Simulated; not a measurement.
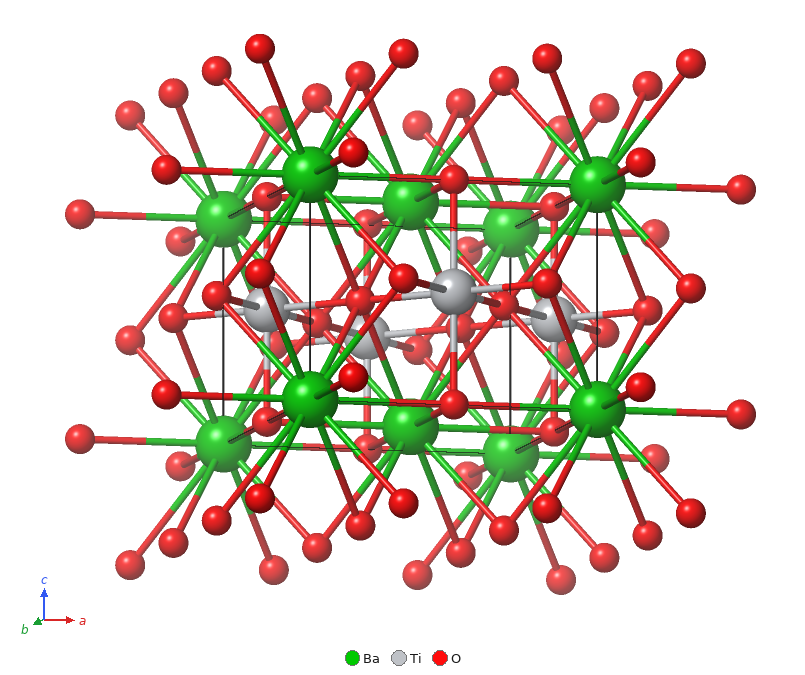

Structure drawing (ball-and-stick), viewed from a general direction. One conventional unit cell is framed, with atoms on its boundary repeated. A few atoms beyond the faces are included. Cell: a = 5.258 Å, b = 6.110 Å, c = 4.019 Å, α = 90.00°, β = 90.00°, γ = 90.00°.

Its composition is BaTiO3. The lattice is base-centred orthorhombic and the space group Cmmm (No. 65). With Z = 2, the cell contains 2 Ba, 2 Ti, 6 O. Each Ba has twelve O in a distorted cuboctahedral arrangement at about 2.6 to 3.1 Å. Ti bonds to six O in a distorted octahedral arrangement at about 2.0 Å. O is coordinated by four Ba and two Ti in a distorted octahedral arrangement (about 2.6 to 3.1 Å to Ba, 2.0 Å to Ti). The bonds build a three-dimensional framework.

The structure was taken from a structure as deposited in the Crystallography Open Database. The cell was then strained or its atoms displaced on purpose. It was run through an electronic-structure code as a DFT input.

The PBE single point behind this (5 atoms in its input) took 20 s of wall time on one thread of AMD EPYC 7R43 (Zen 3), with a peak memory of 0.54 GiB. The host was shared, and the program was a development build.
